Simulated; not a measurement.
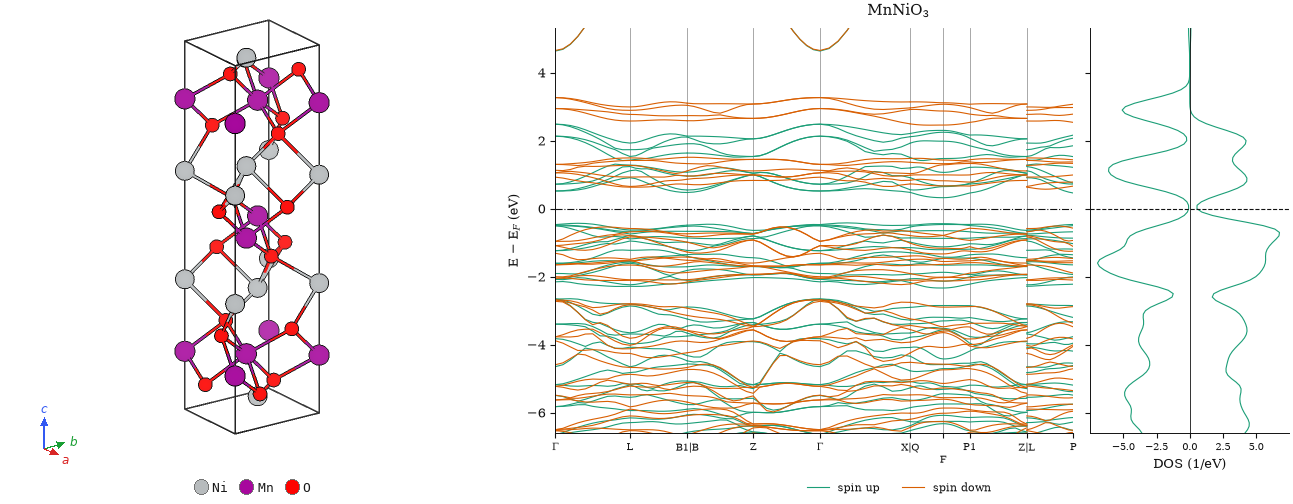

Band structure and density of states, beside the structure. Energies are counted from the Fermi level. Spin-down states are drawn negative. The DOS curve is built from the levels of the k mesh with Gaussians 0.55 eV wide, which also blur the band edges; ripples of that width can come from the mesh.

This input was run:

```yaml
crystal:
  lattice:
    - [2.4549767645, 1.4173814958, 4.5270045754]
    - [-2.4549767645, 1.4173814958, 4.5270045754]
    - [0.0, -2.8347629916, 4.5270045754]
  atoms:
    - { symbol: Ni, position: [0.64727871, 0.64727871, 0.64727871], spin: 1.0 }
    - { symbol: Ni, position: [0.35272129, 0.35272129, 0.35272129], spin: 1.0 }
    - { symbol: Mn, position: [0.84288393, 0.84288393, 0.84288393], spin: 4.0 }
    - { symbol: Mn, position: [0.15711607, 0.15711607, 0.15711607], spin: 4.0 }
    - { symbol: O, position: [0.4390676, 0.77102588, 0.0540418] }
    - { symbol: O, position: [0.0540418, 0.4390676, 0.77102588] }
    - { symbol: O, position: [0.77102588, 0.0540418, 0.4390676] }
    - { symbol: O, position: [0.9459582, 0.5609324, 0.22897412] }
    - { symbol: O, position: [0.5609324, 0.22897412, 0.9459582] }
    - { symbol: O, position: [0.22897412, 0.9459582, 0.5609324] }
hamiltonian:
  xc: pbesol
  pseudopotentials: { kind: paw }
magnetization:
  spin_polarized: true
kpoints:
  mp_grid: { grid: [7, 7, 7] }
  band_path:
    path:
      - [[0.0, 0.0, 0.0], [0.5, 0.0, 0.0], [0.5, 0.2320188936, -0.2320188936]]
      - [[0.7679811064, 0.5, 0.2320188936], [0.5, 0.5, 0.5], [0.0, 0.0, 0.0], [0.3660094468, 0.0, -0.3660094468]]
      - [[0.6339905532, 0.3660094468, 0.0], [0.5, 0.5, 0.0], [0.6339905532, 0.6339905532, 0.2320188936], [0.5, 0.5, 0.5]]
      - [[0.5, 0.0, 0.0], [0.7679811064, 0.3660094468, 0.3660094468]]
    npoints: 10
scf:
  occupations: { method: fermi_dirac, width: 0.05 }
  n_extra_bands: 25
output:
  forces: true
  stress: true
  eigenvalues: true
  fatbands: true
```

System: MnNiO3, space group R-3 (No. 148), 10 atoms in the primitive cell.

Level of theory: PBEsol, built-in PAW, collinear spin, no spin-orbit coupling, 7×7×7 k mesh, 420 eV cutoff, Fermi-Dirac smearing of 0.05 eV.

Q: Is there a gap? Give its size, its kind and where the band edges lie.

A: The material is gapped. The gap along this path is 0.74 eV, from the valence-band top between Γ and X to the conduction-band bottom at F; the smallest direct gap within one spin, at F, is only slightly larger at 0.76 eV. The top filled level has spin up and the bottom empty one spin up.

Q: Is the cell magnetic? Give the net moment.

A: The two spin channels differ: the cell has a net moment of 2.0 μB, with spin up in the majority. Local moments are larger (8.6 μB in all) and partly cancel.

The run ends ferrimagnetic, with 2.00 μB a cell. The magnetic state is the one that this start led to; another may lie lower. The PAW data sets were made with another functional. LDA, GGA and most meta-GGA functionals understate gaps. The cell is at −9 GPa in this functional. The cell comes from a database of computed structures, and whether it is the stable form of this composition wasn't checked. In reduced coordinates of the cell that was run, L is (0.5, 0, 0), B1 is (0.5, 0.232, −0.232), B is (0.768, 0.5, 0.232), Z is (0.5, 0.5, 0.5), X is (0.366, 0, −0.366), Q is (0.634, 0.366, 0), F is (0.5, 0.5, 0), P1 is (0.634, 0.634, 0.232) and P is (0.768, 0.366, 0.366).

Cost: the PBEsol band structure behind this (10 atoms in its input) took 36 s of wall time on 4 threads of Intel Xeon Platinum 8488C (Sapphire Rapids), with a peak memory of 1.3 GiB. Command: `dft run input.yaml --threads 4 --pin off --max-ram 11264MiB --backend cpu --events-out ev --progress --plain --runs-dir out`. The host was shared with other jobs. The program was a development build.
